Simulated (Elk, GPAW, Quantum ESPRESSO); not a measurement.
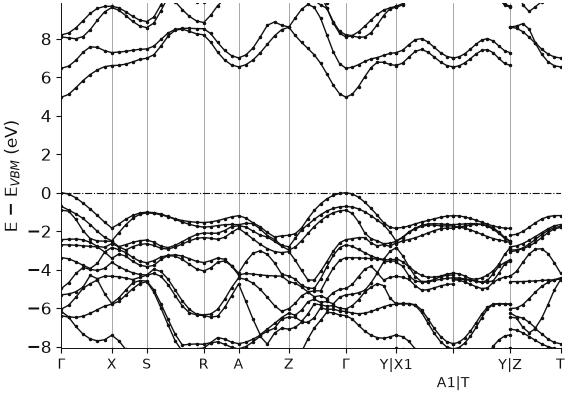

Band structure. Energies are counted from the top of the valence band.

Which of these calculations gave it?
A. SiO₂, space group Cmmm, 6 atoms in the primitive cell (a = 4.23 Å, b = 4.23 Å, c = 2.69 Å, α = 90.00°, β = 90.00°, γ = 92.29°); PBEsol
B. rocksalt AgCl, space group Fm-3m (No. 225), 2 atoms in the primitive cell (cubic a = 5.470 Å); RPBE
C. rocksalt BaS, space group Fm-3m (No. 225), 2 atoms in the primitive cell (cubic a = 6.388 Å); PBEsol

A. An insulator. The gap along this path is 4.96 eV and direct: both edges lie at Γ. The top valence level at Γ is a single band, not degenerate (spin aside). The top valence band spans 2.3 eV and the lowest conduction band 3.6 eV.

Level of theory: PBEsol, PAW data sets generated in the run's folder for this functional, no spin polarisation, no spin-orbit coupling, 4×4×7 k mesh, 800 eV cutoff, Fermi-Dirac smearing of 0.05 eV; code GPAW.

The cell is under a strain of −4 % (shear xy). LDA, GGA and most meta-GGA functionals understate gaps. The cell comes from a database of computed structures, and whether it is the stable form of this composition wasn't checked. In reduced coordinates of the cell that was run, X is (0.481, 0.481, 0), S is (0, 0.5, 0), R is (0, 0.5, 0.5), A is (0.481, 0.481, 0.5), Z is (0, 0, 0.5), Y is (−0.5, 0.5, 0), X1 is (−0.481, 0.519, 0), A1 is (−0.481, 0.519, 0.5) and T is (−0.5, 0.5, 0.5).

Wall times: RPBE band structure in Quantum ESPRESSO (2 atoms), 69 s on one thread of Arm Neoverse V1. The hosts were shared, so the times are rough.
